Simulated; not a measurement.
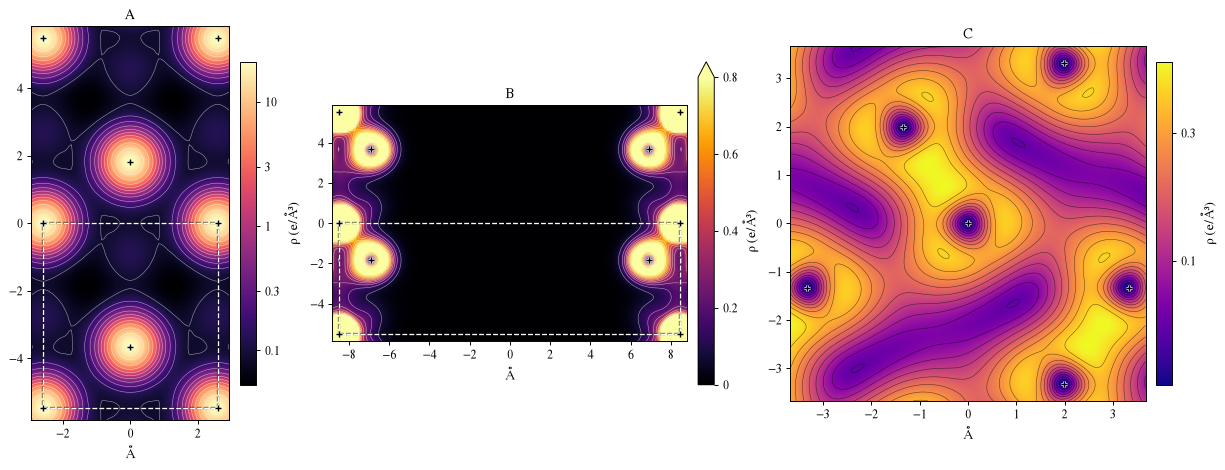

The valence charge density (pseudo) of 3 systems, each on a plane through atoms (crosses mark nuclei in the plane).

The calculation used DFT r2SCAN, scalar-relativistic, plane waves, PAW.

System 1: Ag, the (110) plane of the conventional cell. Space group P6₃/mmc; changed on purpose from its base cell (strain +0.080 along x and y, +0.080 along z, atoms carried along); computed pressure about −13 GPa in this cell.

```cif
data_structure
_symmetry_space_group_name_H-M 'P 1'
_symmetry_Int_Tables_number 1
_cell_length_a 3.1644
_cell_length_b 3.1644
_cell_length_c 5.1732
_cell_angle_alpha 90.000
_cell_angle_beta 90.000
_cell_angle_gamma 120.000
_cell_volume 44.86
loop_
_atom_site_label
_atom_site_type_symbol
_atom_site_fract_x
_atom_site_fract_y
_atom_site_fract_z
_atom_site_occupancy
Ag1 Ag 0.33333 0.66667 0.25000 1
Ag2 Ag 0.66667 0.33333 0.75000 1
```

System 2: Si, the (100) plane of the conventional cell. Space group Ia-3.

System 3: WS2, the (110) plane of the conventional cell. Space group P-6m2; a cell that goes back to a database of computed crystals (as listed there, or changed since), not necessarily the ambient phase.

```
CELL_PARAMETERS angstrom
1.59055 -2.75491 0.00000
1.59055 2.75491 0.00000
0.00000 0.00000 16.95074
ATOMIC_POSITIONS crystal
W 0.66667 0.33333 0.00000
S 0.33333 0.66667 0.90802
S 0.33333 0.66667 0.09198
```

### Which map belongs to which system?

Panel A is system 1, Ag: the plane holds Ag. Ag–Ag (3.17 Å): ρ at the midpoint is about 0.13 e/Å³. Panel B is system 3, WS2: the plane holds W and S. W–S (2.41 Å): the density is about 0.64 e/Å³ at the midpoint. Panel C is system 2, Si: the plane holds Si. Si–Si (2.39 Å): ρ at the midpoint is about 0.54 e/Å³.

Wall-clock times: r2SCAN single point (2 runs, 2 to 3 atoms), 11 to 28 s each on 1 to 2 threads; r2SCAN cell relaxation (8 atoms), 54 s on 2 threads. They ran on Arm Neoverse V1. Launch command of the longest: `dft run input.yaml --threads 2 --pin off --max-ram 5120MiB --backend cpu --events-out ev --progress --plain --runs-dir out`. This isn't a like-for-like benchmark. The hosts were shared, and the program was a development build.
